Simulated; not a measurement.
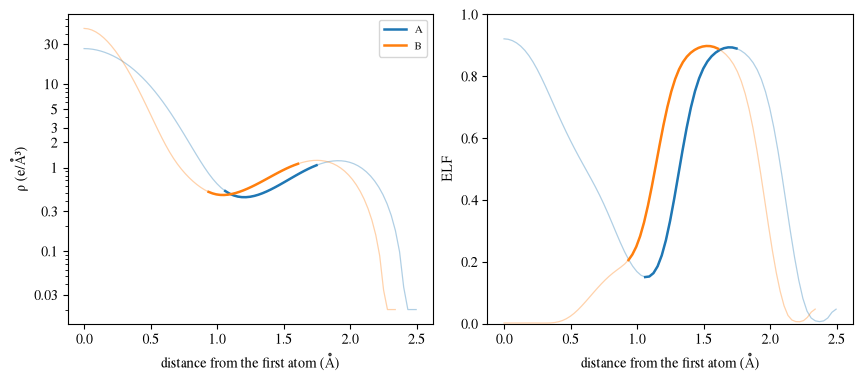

The picture shows: Zn3CdS4. Valence pseudo-density and electron localisation function along straight lines between neighbouring atoms. Thin, pale parts lie inside the atomic spheres.

Space group P-43m; a structure from a database of computed crystals, not necessarily the ambient phase; started from the database structure prototype, which need not be the ambient phase.

Theory: DFT, r2SCAN+rVV10, plane waves, PAW.

The density is the valence pseudo-density of a PAW calculation; it isn't the true density close to the nuclei.

> Which curve belongs to which contact (Cd–S and Zn–S)? The first atom named is at distance zero.

Curve A: Cd–S (2.50 Å): ρ at the midpoint is about 0.45 e/Å³; the ELF peaks at about 0.90 in the valence shell of S, 0.8 Å from its nucleus, and is about 0.35 at the midpoint. Curve B: Zn–S (2.34 Å): ρ is about 0.51 e/Å³ halfway; the ELF peaks at about 0.90 in the valence shell of S, 0.8 Å from its nucleus, and is about 0.60 at the midpoint.

Cost: the r2SCAN+rVV10 relaxation behind this (8 atoms in its input) took 25 s of wall time on 4 threads of Arm Neoverse V1, with a peak memory of 0.88 GiB. The host was shared, so the time is rough. The program was a development build.
